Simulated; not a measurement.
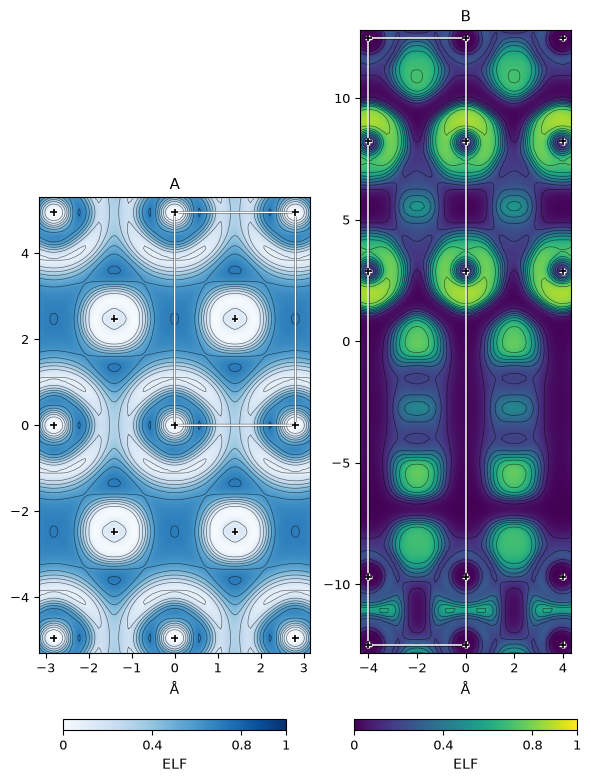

The ELF of 2 systems, each on a plane through atoms (crosses mark nuclei in the plane).

Theory: DFT r2SCAN, scalar-relativistic, plane waves, PAW.

System 1: InSe, the (010) plane of the conventional cell. Space group R3m.

```cif
data_structure
_symmetry_space_group_name_H-M 'P 1'
_symmetry_Int_Tables_number 1
_cell_length_a 4.0000
_cell_length_b 4.0000
_cell_length_c 24.9500
_cell_angle_alpha 90.000
_cell_angle_beta 90.000
_cell_angle_gamma 120.000
_cell_volume 345.72
loop_
_atom_site_label
_atom_site_type_symbol
_atom_site_fract_x
_atom_site_fract_y
_atom_site_fract_z
_atom_site_occupancy
In1 In 0.00000 0.00000 0.00000 1
In2 In 0.66667 0.33333 0.33333 1
In3 In 0.33333 0.66667 0.66667 1
In4 In 0.00000 0.00000 0.11220 1
In5 In 0.66667 0.33333 0.44553 1
In6 In 0.33333 0.66667 0.77887 1
Se1 Se 0.33333 0.66667 0.28217 1
Se2 Se 0.00000 0.00000 0.61550 1
Se3 Se 0.66667 0.33333 0.94883 1
Se4 Se 0.66667 0.33333 0.16333 1
Se5 Se 0.33333 0.66667 0.49667 1
Se6 Se 0.00000 0.00000 0.83000 1
```

System 2: TiAl, the (011) plane of the conventional cell. Space group P4/mmm; a cell that goes back to a database of computed crystals (as listed there, or changed since), not necessarily the ambient phase; computed without spin polarisation.

Question: Which map belongs to which system?

Answer: Panel A is system 2, TiAl: the plane holds Ti and Al. Al–Al (2.81 Å): the ELF peaks at about 0.70 between the atoms. Panel B is system 1, InSe: the plane holds In and Se. In–In (2.80 Å): the ELF reaches about 0.60 near the midpoint.

Wall times: r2SCAN single point (4 atoms), 1.8 min on 2 threads of Arm Neoverse V2; r2SCAN cell relaxation (2 atoms), 4.6 min on one thread of Intel Xeon 6975P-C (Granite Rapids). Launch command of the longer: `dft run input.yaml --threads 1 --pin off --max-ram 2560MiB --backend cpu --events-out ev --progress --plain --runs-dir out`. This isn't a like-for-like benchmark. The hosts were shared with other jobs. The program was a development build.
